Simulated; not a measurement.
**Mending a single-point calculation on AlNi**

System: AlNi (P4/mmm, 2 atoms in the cell).
Method of run 1: DFT, PBE, all-electron LAPW.

The structure derives from an entry of the Crystallography Open Database. Text and figures count atoms from 1; the logs count them from 0 in places.

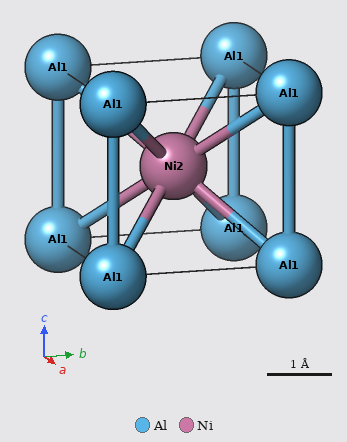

Figure 1. The structure as given in the input (ball-and-stick view of the cell of the calculation, seen slightly off an axis; atoms are numbered from 1 in the order of the input). An atom can appear more than once, as a periodic image.

### The input, run 1
```yaml
crystal:
  lattice:
    - [2.9252123016, 0.0, 0.0]
    - [0.0, 2.9252123016, 0.0]
    - [0.0, 0.0, 2.79457]
  atoms:
    - { symbol: Al, position: [0.0, 0.0, 0.0] }
    - { symbol: Ni, position: [0.5, 0.5, 0.5], spin: 1.5 }
  symmetry: { detect: false }
magnetization:
  spin_polarized: true
kpoints:
  mp_grid: { grid: [14, 14, 14] }
scf:
  occupations: { method: fermi_dirac, width: 0.03 }
  convergence: { dr2_threshold: 1.0e-06 }
hamiltonian:
  xc: pbe
  pseudopotentials: { kind: all_electron, lapw: { basis_error: 0.0005 } }
output:
  forces: true
  stress: true
  eigenvalues: true
basis:
  xc_grid: 4
```

Launched with:
```bash
dft run input.yaml --threads 1 --pin off --max-ram 3072MiB --backend cpu --events-out ev --progress --plain --runs-dir out
```

Hardware: 1 thread of Intel Xeon (Granite Rapids), 64 GiB of memory available, shared host.

### Output (run 1)
```
Warning: scf.convergence.dr2_threshold = 1e-6 eV is looser than this run's default, which is 1e-7 eV or tighter. The error in the forces grows as the threshold's square root, so leave the key out unless less accurate forces are enough
Warning: output.stress: scf.convergence.dr2_threshold = 1e-6 eV is looser than the 1e-7 eV advised for a printed stress on datasets or a basis made for the crystal, by an estimate of what a threshold leaves in their stress. Set scf.convergence.dr2_threshold to 1e-7 eV or tighter
LAPW: plane waves up to 8.526 Å⁻¹, error target 5.0e-4 eV per atom; small_component_spin mean_spin; Al in spheres of 1.148 Å, 11 of its electrons in bands, Dirac shells []; Ni in spheres of 1.348 Å, 18 of its electrons in bands, Dirac shells [] (how accurate: hamiltonian.pseudopotentials.lapw.basis_error, Limitations)
Engine: dft, x86_64-unknown-linux-gnu
Pseudopotentials: kind: all_electron
Pseudopotential: Al, LAPW, valence charge 11, lapw/all_electron/scalar/gaussian/Al, Koelling and Harmon's equation, gaussian nucleus
Pseudopotential: Ni, LAPW, valence charge 18, lapw/all_electron/scalar/gaussian/Ni, Koelling and Harmon's equation, gaussian nucleus
Functional definition: PBE
  parameter kappa = 0.804
  parameter beta = 0.06672455060314922
  exchange = pbe_x(kappa = kappa, mu = beta*pi^2/3)
  correlation = pbe_c(beta = beta)
name one with --spill-dir DIR, on a local disk that has 622.9 MiB free on top of a fifth of its size, which is kept free (a 1 TiB disk: 205.41 GiB free)
with nothing else changed it takes a maximum of at least 3.27 GiB, with nothing to spare, and 3.60 GiB leaves up to a tenth: --max-ram 3.60GiB where that set the maximum, else more of the term that did, and with no share typed, where 3.60 GiB is over 0.88 of the host's memory or its container's limit, a share of 0.88 or more that holds the maximum too (--max-ram-frac F), where one does; The budget is ten elevenths of this run's memory maximum, which was set by `override`, `--max-ram`. Only more of that lifts it, as far as the next of its terms, where there is one: `probe`, the memory found free on the host or within its container's limit (plus what this process already holds); `hard-limit-fraction`, `--max-ram-frac`'s share of the host's memory or its container's limit, at most the whole. Or run on fewer --threads (every phase holds memory for each worker), or reduce the deck (k-points, bands, cutoff, basis.xc_grid; a resume cannot: its deck is fixed); --dry-run prints the memory plan (there is none under scf.eigensolver.kind: dense, nor of a phonons: deck that is refused for the q-mesh of its integrals; under relax.cell it leaves out what runs after the relaxation; the manual's page Python interface lists what else it leaves out, under The engine at run.memory_plan())
```

Q: What went wrong, and how is the input to be mended?

A: Settings noted for this run: basis.xc_grid = 4, scf.convergence.dr2_threshold = 1e-06, crystal.symmetry = {"detect": false}. The program refused the input: “memory limit exceeded: the `scf loop` phase needs 3.27 GiB against the run's memory maximum of 3.00 GiB; largest carriers: full-potential states 1.32 GiB, full-potential basis 0.94 GiB, wavefunctions 0.50 GiB, unmodelled-tail allowance 0.28 GiB, open shells' solve in a pass 0.13 GiB; a smaller basis.ecutwfc or, where none is typed, a larger hamiltonian.pseudopotentials.lapw.basis_error lowers the `full-potential` rows, and so do fewer k-points and bands
”

A run of the same system that converges differs from this input as follows (lines with − go, lines with + come):
```diff
-  symmetry: { detect: false }
-  convergence: { dr2_threshold: 1.0e-06 }
-basis:
-  xc_grid: 4
```

### Output, shortened to warnings, some set-up lines, iterations and results (run 2)
```
WARN: the starting moments were not kept: the SCF closed with an absolute magnetisation of 5.5e-7 μB, where they sum to 1.5 μB in size (1 site). That is at most 0.1 of that sum. Measured as dr2_m measures the in/out step, that magnetisation stands 2.0e-14 eV from none, at or under the dr2_threshold of 1.0e-7 eV: it is no larger than a step whose dr2_m would equal this threshold. The system may …
Basis set: ecut = 276.96400177070257 eV, 251 PW (Γ), exchange–correlation at level 2
Symmetry: 16 space group operations
k-points: 288 of 2744
Initial density: superposition of atomic densities (chi_scale 0.1, normalization cell)
[...]
SCF iter   1: F=—  HF=-47991.976292 eV  |F-HF|=—  |Δ(HF+E_count)|=         —  Δρ=5.22e-2 (↑3.32e-2 ↓5.22e-2)  dr2=4.27e-1  dr2_m=3.58e-1  M=0.151 μB ∫|m|=0.219 μB  β_m=0.30  …
SCF iter   2: F=—  HF=-47991.889683 eV  |F-HF|=—  |Δ(HF+E_count)|=   8.66e-2  Δρ=3.65e-2 (↑2.58e-2 ↓3.65e-2)  dr2=1.83e-1  dr2_m=1.92e-1  M=0.110 μB ∫|m|=0.176 μB  β_m=0.65  …
SCF iter   3: F=—  HF=-47993.050067 eV  |F-HF|=—  |Δ(HF+E_count)|=    1.16e0  Δρ=2.44e-2 (↑1.79e-2 ↓2.44e-2)  dr2=5.90e-1  dr2_m=3.74e-3  M=0.012 μB ∫|m|=0.039 μB  β_m=0.46  …
SCF iter   4: F=—  HF=-47991.681283 eV  |F-HF|=—  |Δ(HF+E_count)|=    1.37e0  Δρ=1.77e-3 (↑1.69e-3 ↓1.77e-3)  dr2=9.22e-4  dr2_m=1.40e-4  M=0.007 μB ∫|m|=0.028 μB  β_m=0.64  …
SCF iter   5: F=—  HF=-47991.682397 eV  |F-HF|=—  |Δ(HF+E_count)|=   1.11e-3  Δρ=6.73e-4 (↑6.73e-4 ↓4.96e-4)  dr2=1.10e-4  dr2_m=1.05e-5  M=0.004 μB ∫|m|=0.015 μB  β_m=0.82  …
SCF iter   6: F=—  HF=-47991.682566 eV  |F-HF|=—  |Δ(HF+E_count)|=   1.69e-4  Δρ=6.92e-5 (↑6.92e-5 ↓3.92e-5)  dr2=3.62e-7  dr2_m=5.95e-7  M=0.001 μB ∫|m|=0.003 μB  β_m=0.88  …
SCF iter   7: F=—  HF=-47991.682574 eV  |F-HF|=—  |Δ(HF+E_count)|=   8.44e-6  Δρ=2.67e-5 (↑1.60e-5 ↓2.67e-5)  dr2=4.65e-7  dr2_m=3.37e-8  M=0.000 μB ∫|m|=0.001 μB  β_m=0.84  …
SCF iter   8: F=—  HF=-47991.682573 eV  |F-HF|=—  |Δ(HF+E_count)|=   9.66e-7  Δρ=4.84e-6 (↑3.58e-6 ↓4.84e-6)  dr2=1.05e-9  dr2_m=3.58e-9  M=0.000 μB ∫|m|=0.000 μB  β_m=0.84  …
SCF iter   9: F=—  HF=-47991.682573 eV  |F-HF|=—  |Δ(HF+E_count)|=   1.58e-8  Δρ=1.10e-6 (↑1.10e-6 ↓6.26e-7)  dr2=3.75e-10  dr2_m=1.16e-10  M=0.000 μB ∫|m|=0.000 μB  β_m=0.85 …
SCF iter  10: F=—  HF=-47991.682573 eV  |F-HF|=—  |Δ(HF+E_count)|=   1.19e-9  Δρ=2.66e-7 (↑1.93e-7 ↓2.66e-7)  dr2=6.38e-12  dr2_m=1.10e-11  M=0.000 μB ∫|m|=0.000 μB  β_m=0.93 …
SCF iter  11: F=-47991.682573 eV  HF=-47991.682573 eV  |F-HF|=1.46e-11  |Δ(HF+E_count)|=  4.37e-11  Δρ=5.74e-8 (↑4.23e-8 ↓5.74e-8)  dr2=2.34e-12  dr2_m=1.67e-13  M=0.000 μB …
SCF 1 converged in 11 iterations: F = -47991.682573 eV  dr2 = 2.34e-12
WARN: the starting moments were not kept: the SCF closed with an absolute magnetisation of 5.5e-7 μB, where they sum to 1.5 μB in size (1 site). That is at most 0.1 of that sum. Measured as dr2_m measures the in/out step, that magnetisation stands 2.0e-14 eV from none, at or under the dr2_threshold …
SCF converged after 11 iterations
Magnetization: 0.0000 μB (14.5000 up, 14.5000 down)
Absolute magnetization: 0.0000 μB (∫|ρ↑−ρ↓|)
Spin contamination: 0.0000 ħ² per cell (⟨S²⟩ above its minimum at these occupations)
Per-site moments (μB) at R_I (Å): [(1.5512715734189442e-7, 1.1482432898157287), (5.013959203381546e-8, 1.3479215064762782)]
Free energy (F): -47991.682573 eV
Harris-Foulkes:  -47991.682573 eV  (|F-HF|=1.46e-11)
Internal energy: -47991.680277 eV  (E = F + TS)
E sigma→0 (E₀):  -47991.681425 eV
Entropy (-TS):   -0.002297 eV (-1.148 meV/atom)
Fermi energy:    15.332029 eV
--- Per-component energies (eV) ---
  E_band       = -777.398037
  E_kinetic    = 48668.551635
  E_xc         = -2240.305634
  E_electrostatic = -94419.926277  (all electrons and nuclei)
  E_smearing   = -0.002297  (= −TS)
  E_closure    = 0.000000  (closes the sum)
  E_atoms      = -47979.538827  (free atoms, spherical and without spin; not in F)
[...]
```

### The two runs side by side

| quantity | run 1 | run 2 |
| --- | --- | --- |
| outcome | refused | converged |
| free energy per atom (eV) | – | −23995.8413 |
| net moment of the cell (μB) | – | 0.00 |
| absolute moment of the cell (μB) | – | 0.00 |
| pressure (GPa) | – | 2.07 |
| volume per atom (Å³) | – | 11.96 |
| largest force (eV/Å) | – | 0.000 |
| SCF iterations | – | 11 |
| irreducible k-points | – | 288 |
| plane waves at Γ | – | 251 |

Notes on run 2: The program warns: starting moments were lost or changed.
